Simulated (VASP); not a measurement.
**LiPdH: 7 runs along one coordinate**

System: LiPdH (P4/mmm, 3 atoms in the cell).
Method: Kohn-Sham DFT of a periodic cell, PBE, VASP PAW PBE potentials, recommended, no spin polarisation (VASP 6.6.1).

The 7 runs differ only in the geometry, by an even scaling of the cell at fixed fractional positions. The structure derives from a Materials Project entry.

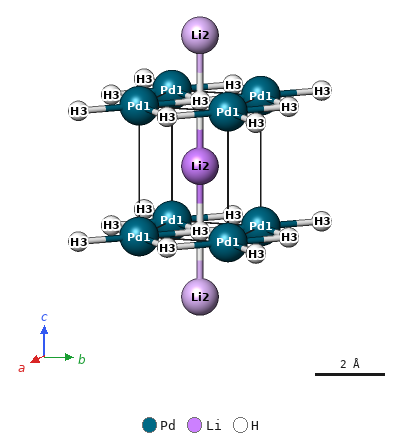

Figure 1. The structure of run 4 (ball-and-stick view of the cell of the calculation, seen slightly off an axis; neighbours outside the cell are drawn fainter; atoms are numbered from 1 in the order of the input).

**INCAR of run 4**
```
ALGO = Normal
EDIFF = 1E-7
ENCUT = 520
GGA = PE
ISIF = 2
ISMEAR = -1
LASPH = T
LCHARG = F
LREAL = F
LWAVE = F
NBANDS = 14
NELM = 80
PREC = Accurate
SIGMA = 0.05
```

**KPOINTS of run 4**
```
k-points
0
Gamma
  10 10 7
```

**POSCAR of run 4**
```
LiHPd
1.0
    2.7794667000      0.0000000000      0.0000000000
    0.0000000000      2.7794667000      0.0000000000
    0.0000000000      0.0000000000      3.9043154300
Pd Li H
1 1 1
Direct
    0.0000000000      0.0000000000      0.0000000000
    0.5000000000      0.5000000000      0.5000000000
    0.5000000000      0.5000000000      0.0000000000
```

Command:
```bash
cat potpaw_PBE.64/Pd/POTCAR potpaw_PBE.64/Li_sv/POTCAR potpaw_PBE.64/H/POTCAR > POTCAR
mpirun -np 1 vasp_std > vasp.out
```

Run 2 has the same physical settings and fractional positions; its lattice vectors (Å) are:
```
   2.741902    0.000000    0.000000
   0.000000    2.741902    0.000000
   0.000000    0.000000    3.851548
```

**Results, with one run withheld**

| run | volume per atom (Å³) | free energy per atom, from the lowest run given (meV) | pressure (GPa) |
| --- | --- | --- | --- |
| 1 | 9.451 | 22.78 | 9.28 |
| 2 | 9.652 | ? | ? |
| 3 | 9.853 | 5.64 | 4.17 |
| 4 | 10.054 | 1.53 | 2.02 |
| 5 | 10.255 | 0.00 | 0.08 |
| 6 | 10.456 | 0.77 | −1.64 |
| 7 | 10.657 | 3.59 | −3.19 |

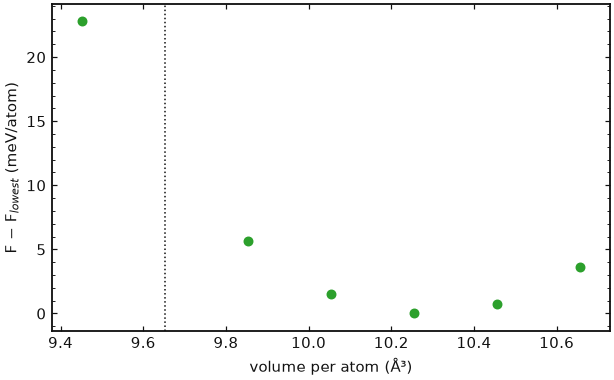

Figure 2. Free energy per atom of the runs given; the dotted line marks run 2.

What should run 2 give?

A cubic polynomial in V^(−2/3) (the Birch–Murnaghan form), fitted to the 6 runs given, misses them by under 0.01 meV per atom. With x = V^(−2/3) − 0.21391 Å⁻², it reads F = 0.88498 + 738.8 x + 1.5051e+05 x² + 2.2094e+05 x³ (meV per atom). At run 2 it gives 12.61 meV per atom, and the run itself gives 12.60. The slope of the fit gives a pressure −dF/dV of 6.79 GPa there, and the run prints 6.58 GPa. The two needn't agree exactly: the fit is approximate, and the printed stress carries an error of its own. The fit has its minimum at 10.285 Å³ per atom, where V d²F/dV² gives 92.2 GPa. Cell shape and fractional positions are held, so this is the stiffness under even scaling; the relaxed bulk modulus wasn't computed.

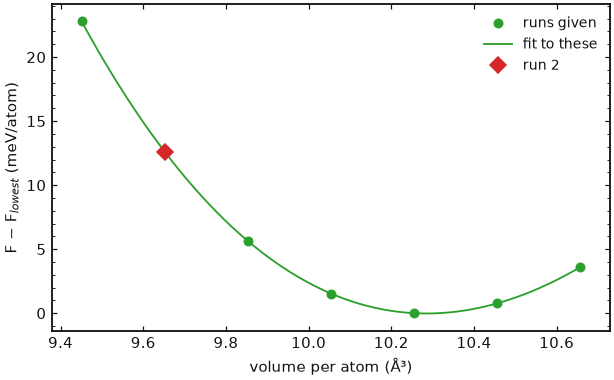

Figure 3. The fit and the withheld run.

**OSZICAR and lines of OUTCAR (run 2)**
```
N       E                     dE             d eps       ncg     rms          rms(c)
DAV:   1     0.627226723719E+02    0.62723E+02   -0.64306E+03  2360   0.999E+02
DAV:   2    -0.831479416185E+01   -0.71037E+02   -0.66184E+02  2934   0.220E+02
DAV:   3    -0.122641962467E+02   -0.39494E+01   -0.39091E+01  4188   0.403E+01
DAV:   4    -0.123386042656E+02   -0.74408E-01   -0.74395E-01  2770   0.559E+00
DAV:   5    -0.123395569708E+02   -0.95271E-03   -0.95267E-03  3128   0.494E-01    0.850E+00
DAV:   6    -0.117976043028E+02    0.54195E+00   -0.39692E+00  2688   0.146E+01    0.361E+00
DAV:   7    -0.117041611325E+02    0.93443E-01   -0.37764E-01  2556   0.472E+00    0.200E+00
DAV:   8    -0.116890377342E+02    0.15123E-01   -0.13090E-02  3202   0.766E-01    0.396E-01
DAV:   9    -0.116885067302E+02    0.53100E-03   -0.32652E-03  2796   0.408E-01    0.748E-02
DAV:  10    -0.116884492737E+02    0.57457E-04   -0.21491E-04  2924   0.111E-01    0.176E-02
DAV:  11    -0.116884406264E+02    0.86473E-05   -0.14934E-05  2814   0.253E-02    0.695E-03
DAV:  12    -0.116884400217E+02    0.60472E-06   -0.81362E-07  2980   0.624E-03    0.194E-03
DAV:  13    -0.116884401071E+02   -0.85456E-07   -0.58782E-08  1944   0.198E-03
   1 F= -.11688440E+02 E0= -.11686408E+02  d E =-.406483E-02
[... from OUTCAR:]
  free energy    TOTEN  =       -11.68844011 eV
  energy without entropy =      -11.68437528  energy(sigma->0) =      -11.68640769
 E-fermi :   6.8540     XC(G=0): -11.0844     alpha+bet :-14.6235
  free  energy   TOTEN  =       -11.6884401071 eV
  energy  without entropy=      -11.6843752763  energy(sigma->0) =      -11.68640769
```

Wall time of the runs with 3 atoms in the input: PBE equation of state (6 runs), 14 to 22 s each; PBE single point, 22 s. They ran on one MPI rank of AMD EPYC 9R45 (Zen 5). This isn't a like-for-like benchmark. The hosts were shared with other jobs.
